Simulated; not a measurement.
System: Cs₈Ga₁₁.

```
Cs Ga
1.0
     8.75947   -5.05730   -0.00312
     8.75947    5.05730   -0.00312
    -5.83342    0.00000   17.39848
Cs Ga
16 22
Cartesian
  4.1028 -1.3704 16.1668
  9.9097 -0.3343 16.1645
  -0.8561 -0.8240 16.1685
  2.0607 0.8240 7.4693
  12.8264 0.3343 7.4653
  7.0195 1.3704 7.4675
  7.5828 1.3704 1.2255
  1.7759 0.3343 1.2277
  12.5416 0.8240 1.2237
  9.6249 -0.8240 9.9230
  -1.1408 -0.3343 9.9270
  4.6660 -1.3704 9.9247
  7.3043 -2.5287 13.3065
  10.2210 2.5287 4.6073
  4.3813 2.5287 4.0857
  1.4645 -2.5287 12.7850
  7.3011 -0.6350 4.3465
  8.9410 -3.4753 4.3461
  5.6612 -3.4753 4.3469
  2.7445 3.4753 13.0462
  6.0243 3.4753 13.0453
  4.3844 0.6350 13.0457
  4.3853 2.5286 15.2984
  7.3020 -2.5286 6.5992
  7.3002 -2.5286 2.0938
  4.3835 2.5286 10.7931
  -4.3330 0.0366 14.4397
  6.5856 1.2095 14.4360
  2.1425 1.2823 14.4377
  5.0593 -1.2823 5.7385
  9.5023 -1.2095 5.7367
  -1.4162 -0.0366 5.7404
  16.0185 -0.0366 2.9526
  5.0999 -1.2095 2.9563
  9.5430 -1.2823 2.9545
  6.6263 1.2823 11.6538
  2.1832 1.2095 11.6555
  13.1018 0.0366 11.6518
```

Space group R-3c; a structure from a database of computed crystals, not necessarily the ambient phase; started from the database_15 prototype, which need not be the ambient phase.

All numbers below come from an electronic-structure code, DFT PBE, scalar-relativistic, plane waves, PAW.

What will maps of the valence pseudo-density and electron localisation function show?

Ga–Ga (2.71 Å): the density is about 0.25 e/Å³ at the midpoint; the ELF is about 0.45 at the midpoint.

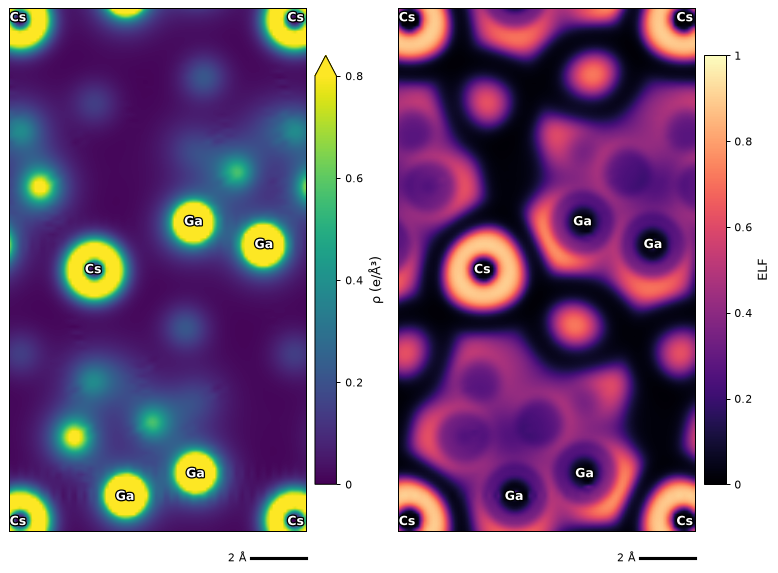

Computed valence pseudo-density and electron localisation function on the (101̄) plane of the calculation cell, in this order. Atoms just off the plane (Ga, 0.7 Å away) can leave unmarked features too.

The density is the valence pseudo-density of a PAW calculation; it isn't the true density close to the nuclei.

Cost: the PBE cell relaxation behind this (38 atoms in its input) took 54 min (wall time) on 8 threads of Intel Xeon Platinum 8488C (Sapphire Rapids), with a peak memory of 17 GiB. Launch command: `dft run input.yaml --threads 8 --pin off --max-ram 20480MiB --backend cpu --events-out ev --progress --plain --runs-dir out`. The host was shared with other jobs. The program was a development build.
